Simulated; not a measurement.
BAs: several calculations on one system

**1. Relaxation**

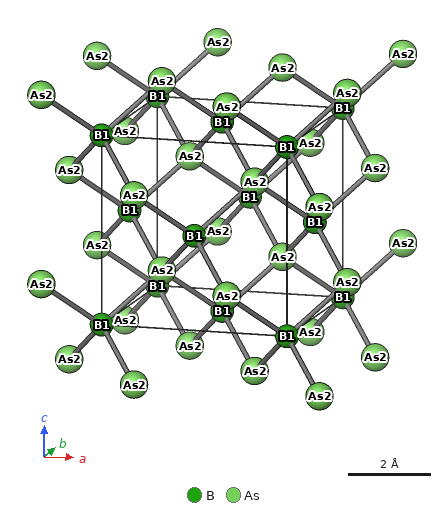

A crystal of BAs (set up in F-43m), before the relaxation. Style: ball-and-stick. Shown: the conventional cell (4 times the calculation's cell), slightly off an axis. Lengths and directions refer to the drawn axes.

Level of theory: DFT PBE, scalar-relativistic, plane waves, PAW.

Input
```yaml
crystal:
  lattice:
    - [0.0, 2.3885, 2.3885]
    - [2.3885, 0.0, 2.3885]
    - [2.3885, 2.3885, 0.0]
  atoms:
    - { symbol: B, position: [0.0, 0.0, 0.0] }
    - { symbol: As, position: [0.75, 0.75, 0.75] }
basis:
  ecutwfc: 420
kpoints:
  mp_grid: { grid: [10, 10, 10] }
hamiltonian:
  xc: pbe
scf:
  occupations: { method: gaussian, width: 0.02 }
output:
  forces: true
  stress: true
  eigenvalues: true
relax:
  adjacent_minimum: "off"
  f_tol: 0.005
  max_steps: 80
  cell: { stress_tol: 0.05 }
```

Launched with:
```bash
dft run input.yaml --threads 1 --pin off --max-ram 3072MiB --backend cpu --events-out ev --progress --plain --runs-dir out
```

What does the optimiser find from here?

After 2 accepted moves (3 points after the start) the energy has fallen by 2.4 meV per atom. All forces vanish by symmetry, so only the cell relaxes. The pressure goes from 2.77 to 0.04 GPa. At 1 point the geometry stayed and the basis and grid were re-selected for the new cell (energy shift of 0.2 meV per atom at most each time). The atoms keep their places relative to the cell (all moves are under 0.005 Å). The volume changes by +2.0 %, with a = b = c 4.777 → 4.809 Å (+0.7 %). Near-neighbour distances that change, for instance: B1–As2 2.069 → 2.082 Å. The space group stays F-43m (No. 216).

**2. Relaxation**

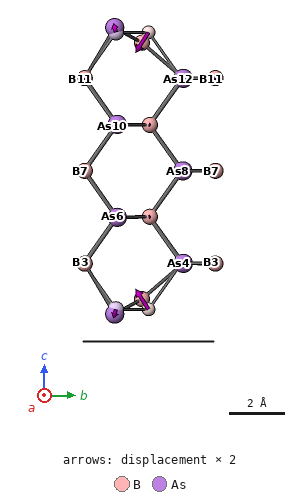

This is a relaxation of a slab of composition BAs (cut from the F-43m phase). The starting structure is drawn faded, the final one solid; purple arrows show the displacements, magnified 2 times.

Style: ball-and-stick. Shown: the cell of the calculation, outlined in the plane, without the vacuum, along the a axis.

Case: (1 1 0) slab, atoms relaxed. The slab is the (1 1 0) face of BAs.

The calculation used DFT PBEsol, scalar-relativistic, plane waves, PAW. Set-up: plane-wave cutoff 420 eV; k-point mesh 8 × 6 × 1; occupations gaussian; smearing width 0.05 eV; no spin polarisation; dipole correction; atoms relaxed in a fixed cell; force threshold 0.02 eV/Å; at most 60 steps.

Which element moves most?

Answer. Boron: up to 0.45 Å, against 0.18 Å for arsenic.

Describe the change and its energy.

Answer. The largest moves relative to the structure's centre, 0.45 Å, are those of B atoms. By element the largest moves are B 0.45 Å, As 0.18 Å. The cell stays as it was. Near-neighbour distances that change, for instance: As–B 2.065 → 2.142 Å, As–B 2.065 → 1.995 Å, As–B 2.065 → 2.032 Å, As–B 2.065 → 2.093 Å. Among the angles between lasting bonds that change: B–As–B 109.5° → 90.9°, B–As–B 109.5° → 95.1°, As–B–As 109.5° → 123.1°. The energy falls by 1.638 eV per cell of the calculation in 5 geometry steps. The largest force component goes from 2.2 to 0.0041 eV/Å. The run took 6.4 min on 1 thread of AMD EPYC 7R43 64-Core Processor (Zen 3), on a shared host, peak memory 0.84 GiB.

**3. A change**

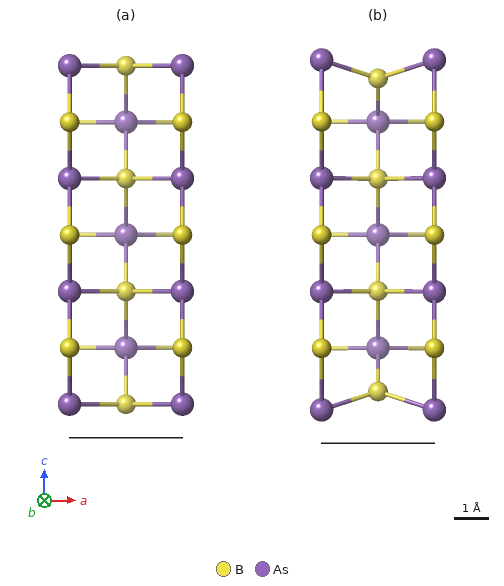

Left: a (1 1 0) slab of BAs as cut from the relaxed bulk. Right: the same structure after one change, at the same scale. Style: ball-and-stick. Shown: the cell of the calculation, outlined in the plane, without the vacuum, along the b axis.

All numbers below come from DFT PBEsol, scalar-relativistic, plane waves, PAW. (plane-wave cutoff 420 eV; occupations gaussian; no spin polarisation) The k-mesh is chosen for each cell (10×10×10, 8×6×1). Smearing widths differ between the runs.

The atoms of the slab are relaxed at the bulk's in-plane cell.

And its effect?

Answer. The surface energy (mean of the two faces) falls from 2.51 to 1.70 J/m². The top spacing, between the BAs and BAs planes, goes from 1.69 to 1.57 Å (−6.8 %), the bottom one (BAs to BAs) from 1.69 to 1.57 Å (−6.8 %). The top plane rumples by 0.55 Å. The cell stays as it was. The largest moves relative to the structure's centre, 0.45 Å, are those of B atoms. By element the largest moves are B 0.45 Å, As 0.18 Å. Near-neighbour distances before and after: As–B 2.065 → 1.995 to 2.142 Å.
